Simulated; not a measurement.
Geometry relaxation, with input and output: Mo$_{14}$Te$_{27}$Br (part 4 of 4)

Continued. System: Mo$_{14}$Te$_{27}$Br (defect cell, 42 atoms in the cell). Method: DFT PBE, scalar-relativistic, plane waves, PAW; cutoff 420 eV, 2×2×2 k-mesh, Gaussian smearing of 0.01 eV, collinear spins. The structure derives from a Materials Project entry. The run did not end well. It belongs to a series of runs on one base structure; here: Br on a Te site (f), charge +0, atoms relaxed at the host's cell.

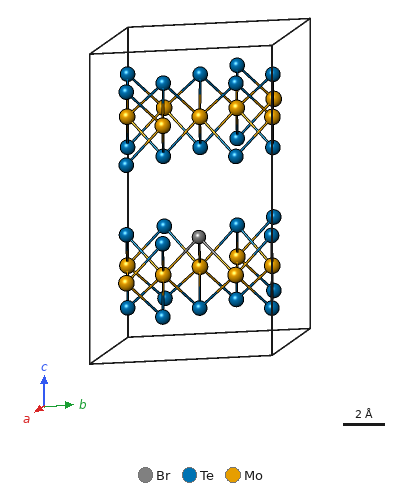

**Figure 1.** The geometry at step 2 of the log (ball-and-stick view of the cell of the calculation, seen slightly off an axis).

Trajectory as extended XYZ (Å, eV, eV/Å), 3 frames, from step=1 to step=3
```
42
Lattice="1.7783 -9.2405 0.0000 -8.8917 3.0802 0.0000 0.0000 0.0000 -15.3316" Properties=species:S:1:pos:R:3:forces:R:3 step=1 energy=-260636.40597
Br   -3.3844   -4.1428   -5.6126   -0.8051   0.4798   0.0912
Te   -5.3350   -1.0267   -5.6410   -0.7078   0.3741  -0.8058
Te   -7.1133    2.0534   -5.6410    0.0231  -0.0672  -0.1494
Te    0.0000   -4.1069   -5.6410    0.2158   0.0444  -0.1338
Te   -1.7783   -1.0267   -5.6410   -0.0427   0.0888  -0.0787
Te   -1.7783   -7.1870   -5.6410    0.0698  -0.2260  -0.1712
Te   -7.1133   -4.1069   -5.6410    0.2366  -0.1387   0.0814
Te   -1.7783   -5.1336  -13.3068   -0.0039   0.0004  -0.0032
Te   -3.5567   -2.0534  -13.3068   -0.0004   0.0006  -0.0019
Te   -5.3350    1.0267  -13.3068    0.0011   0.0012  -0.0024
Te   -7.1133   -2.0534  -13.3068    0.0020   0.0001  -0.0012
Te    0.0000   -2.0534  -13.3068   -0.0018   0.0012   0.0004
Te    0.0000   -8.2138  -13.3068   -0.0004  -0.0005  -0.0006
Te   -5.3350   -5.1336  -13.3068    0.0001  -0.0014  -0.0087
Te   -1.7783   -5.1336   -9.6907   -0.0053   0.0025   0.0019
Te   -3.5567   -2.0534   -9.6907    0.0009  -0.0018   0.0042
Te   -5.3350    1.0267   -9.6907   -0.0006   0.0042   0.0060
Te   -7.1133   -2.0534   -9.6907    0.0045  -0.0030   0.0063
Te    0.0000   -2.0534   -9.6907   -0.0036  -0.0014   0.0009
Te    0.0000   -8.2138   -9.6907   -0.0001   0.0011   0.0033
Te   -5.3350   -5.1336   -9.6907    0.0017   0.0001   0.0048
Te   -3.5567   -4.1069   -2.0248    0.0525   0.2601  -0.3617
Te   -5.3350   -1.0267   -2.0248    0.0038   0.0054  -0.0174
Te   -7.1133    2.0534   -2.0248   -0.0172   0.0138   0.1094
Te    0.0000   -4.1069   -2.0248   -0.2335  -0.0928  -0.1795
Te   -1.7783   -1.0267   -2.0248   -0.3877  -0.1195  -0.3527
Te   -1.7783   -7.1870   -2.0248    0.0331   0.1230  -0.1179
Te   -7.1133   -4.1069   -2.0248    0.1786  -0.2133  -0.1296
Mo   -3.5567   -4.1069  -11.4987    0.0027   0.0001  -0.0147
Mo   -5.3350   -1.0267  -11.4987   -0.0035  -0.0081   0.0037
Mo   -7.1133    2.0534  -11.4987    0.0062  -0.0031   0.0021
Mo    0.0000   -4.1069  -11.4987    0.0017  -0.0006   0.0038
Mo   -1.7783   -1.0267  -11.4987   -0.0069  -0.0037   0.0022
Mo   -1.7783   -7.1870  -11.4987    0.0022   0.0065  -0.0038
Mo   -7.1133   -4.1069  -11.4987    0.0026   0.0041   0.0000
Mo   -1.7780   -5.1408   -3.8813    0.2346  -0.0506   0.9701
Mo   -3.6587   -2.0083   -3.9250    1.2440  -1.0174   1.4416
Mo   -5.3350    1.0267   -3.8329   -0.0510  -0.0589  -0.0421
Mo   -7.1133   -2.0534   -3.8329    0.1532   0.1136  -0.0620
Mo    0.0000   -2.0534   -3.8329    0.0385  -0.1759   0.0165
Mo    0.0000   -8.2138   -3.8329   -0.0807   0.1834  -0.0522
Mo   -5.3066   -5.1745   -3.8184   -0.1576   0.4752  -0.0592
42
Lattice="1.7783 -9.2405 0.0000 -8.8917 3.0802 0.0000 0.0000 0.0000 -15.3316" Properties=species:S:1:pos:R:3:forces:R:3 step=2 energy=-260636.54590
Br   -3.5137   -4.0774   -5.5467   -0.0525  -0.1695   0.0141
Te   -5.3630   -1.0168   -5.6965    0.3892  -0.1152   0.3962
Te   -7.1130    2.0541   -5.6595   -0.0704  -0.0179   0.1264
Te    0.0322   -4.1139   -5.6536   -0.1552  -0.0770   0.0238
Te   -1.7897   -1.0162   -5.6360    0.0530  -0.1459   0.1108
Te   -1.7738   -7.2084   -5.6604   -0.1329   0.2261   0.0944
Te   -7.0688   -4.1221   -5.6379   -0.2327   0.1824  -0.0922
Te   -1.7785   -5.1333  -13.3079    0.0096   0.0012  -0.0082
Te   -3.5572   -2.0529  -13.3076   -0.0009  -0.0018  -0.0075
Te   -5.3345    1.0265  -13.3068   -0.0005  -0.0061   0.0084
Te   -7.1129   -2.0534  -13.3070   -0.0064   0.0010  -0.0007
Te   -0.0005   -2.0533  -13.3060    0.0041  -0.0026   0.0016
Te    0.0001   -8.2139  -13.3065    0.0018   0.0020   0.0080
Te   -5.3352   -5.1343  -13.3086   -0.0016   0.0014   0.0028
Te   -1.7799   -5.1326   -9.6905    0.0013   0.0022   0.0052
Te   -3.5568   -2.0547   -9.6898   -0.0010  -0.0097  -0.0008
Te   -5.3345    1.0275   -9.6897    0.0019  -0.0039  -0.0093
Te   -7.1125   -2.0543   -9.6890   -0.0058   0.0018  -0.0024
Te   -0.0008   -2.0537   -9.6906    0.0040  -0.0004   0.0011
Te    0.0000   -8.2133   -9.6904    0.0010  -0.0003  -0.0102
Te   -5.3341   -5.1334   -9.6902    0.0050   0.0039  -0.0041
Te   -3.5509   -4.0869   -2.0368    0.0111  -0.4593   0.7211
Te   -5.3185   -1.0298   -2.0223   -0.0046   0.0085   0.0144
Te   -7.1189    2.0693   -2.0213   -0.0272  -0.1206  -0.1240
Te   -0.0277   -4.1286   -2.0462    0.3353   0.0248   0.2382
Te   -1.8230   -1.0341   -2.0731    0.4255   0.2071   0.4002
Te   -1.7801   -7.1735   -2.0384   -0.0698  -0.1075   0.1014
Te   -7.0849   -4.1362   -2.0463   -0.2068   0.2361   0.1645
Mo   -3.5567   -4.1068  -11.5010   -0.0056   0.0037   0.0080
Mo   -5.3354   -1.0278  -11.4978   -0.0001  -0.0013   0.0043
Mo   -7.1124    2.0531  -11.4984    0.0037   0.0078   0.0054
Mo    0.0003   -4.1075  -11.4980   -0.0099   0.0068   0.0036
Mo   -1.7798   -1.0272  -11.4982   -0.0036  -0.0138  -0.0017
Mo   -1.7781   -7.1857  -11.4991   -0.0179   0.0114   0.0074
Mo   -7.1125   -4.1065  -11.4987    0.0228  -0.0049   0.0020
Mo   -1.7785   -5.1338   -3.8216   -0.1195   0.0473  -0.6328
Mo   -3.5459   -2.1022   -3.7970   -0.7197   0.4448  -1.1913
Mo   -5.3458    1.0158   -3.8446    0.1417   0.2958  -0.0232
Mo   -7.0810   -2.0429   -3.8420   -0.0754  -0.3080   0.0369
Mo    0.0053   -2.0779   -3.8385   -0.1481   0.2007  -0.1120
Mo   -0.0073   -8.1822   -3.8479    0.1855  -0.1437  -0.0745
Mo   -5.3221   -5.1245   -3.8233    0.4741  -0.2079  -0.2073
42
Lattice="1.7783 -9.2405 0.0000 -8.8917 3.0802 0.0000 0.0000 0.0000 -15.3316" Properties=species:S:1:pos:R:3:forces:R:3 step=3 energy=-260636.64234
Br   -3.5297   -4.0870   -5.6381   -0.0161  -0.1267   0.2906
Te   -5.3394   -1.0198   -5.6804    0.1580  -0.0369   0.1705
Te   -7.1165    2.0619   -5.6597   -0.0396  -0.0912   0.0092
Te    0.0172   -4.1230   -5.6579   -0.0329  -0.0062  -0.0461
Te   -1.8053   -1.0361   -5.6432    0.0840  -0.0334   0.0270
Te   -1.7781   -7.1736   -5.6629   -0.0716   0.0582   0.0049
Te   -7.0566   -4.1265   -5.6472   -0.2309   0.1406  -0.1061
Te   -1.7778   -5.1319  -13.2975    0.0097  -0.0027   0.0025
Te   -3.5572   -2.0543  -13.2975    0.0005   0.0050   0.0022
Te   -5.3336    1.0259  -13.2918    0.0021  -0.0029   0.0042
Te   -7.1131   -2.0536  -13.2925   -0.0032  -0.0013   0.0017
Te    0.0011   -2.0528  -13.2919   -0.0003  -0.0002   0.0013
Te    0.0010   -8.2137  -13.2903    0.0006   0.0002   0.0055
Te   -5.3330   -5.1345  -13.2980   -0.0047  -0.0015   0.0107
Te   -1.7818   -5.1299   -9.6748    0.0163  -0.0093  -0.0103
Te   -3.5564   -2.0589   -9.6744   -0.0004   0.0144  -0.0126
Te   -5.3333    1.0266   -9.6779    0.0028  -0.0019  -0.0014
Te   -7.1126   -2.0544   -9.6770   -0.0042  -0.0009   0.0017
Te    0.0003   -2.0530   -9.6781    0.0009   0.0023   0.0054
Te    0.0009   -8.2136   -9.6806    0.0003  -0.0003  -0.0014
Te   -5.3291   -5.1318   -9.6742   -0.0132  -0.0080  -0.0187
Te   -3.5514   -4.0968   -1.9786    0.0044  -0.2411   0.2086
Te   -5.3116   -1.0331   -2.0464   -0.0376   0.0508   0.0357
Te   -7.1201    2.0744   -2.0431   -0.0252  -0.1367  -0.0562
Te   -0.0279   -4.1322   -2.0604    0.2548   0.0301   0.1524
Te   -1.8288   -1.0382   -2.0872    0.2706   0.1481   0.2223
Te   -1.7731   -7.1556   -2.0609   -0.0403  -0.1152   0.0789
Te   -7.0772   -4.1412   -2.0644   -0.1802   0.1693   0.1130
Mo   -3.5559   -4.1069  -11.4893   -0.0018   0.0022   0.0048
Mo   -5.3328   -1.0302  -11.4845   -0.0055   0.0099   0.0008
Mo   -7.1109    2.0559  -11.4846   -0.0006  -0.0057   0.0014
Mo   -0.0015   -4.1074  -11.4846    0.0038   0.0072   0.0008
Mo   -1.7818   -1.0306  -11.4852    0.0050   0.0005  -0.0020
Mo   -1.7785   -7.1814  -11.4856   -0.0063  -0.0066   0.0041
Mo   -7.1071   -4.1078  -11.4853   -0.0001  -0.0014  -0.0005
Mo   -1.8206   -5.0986   -3.8437   -0.1909   0.0929  -0.3701
Mo   -3.5661   -2.1409   -3.8281   -0.3508   0.1056  -0.6636
Mo   -5.3382    1.0328   -3.8540    0.0505   0.2350   0.0233
Mo   -7.0838   -2.0547   -3.8529   -0.0066  -0.2093   0.0502
Mo   -0.0034   -2.0767   -3.8516   -0.1466   0.0952  -0.0250
Mo   -0.0023   -8.1882   -3.8689    0.1229  -0.1058   0.0198
Mo   -5.2749   -5.1142   -3.8363    0.4220  -0.0225  -0.1416
```

What the run reported

```csv
quantity,value
outcome,stopped at the time limit
wall time,59 min (CPU time 3.9 h)
peak memory,6.6 GiB
```

The run was cut off by its time limit, so the output is incomplete.

Hardware used: 4 threads of Arm Neoverse V1. The machine was shared, and the program was a development build.
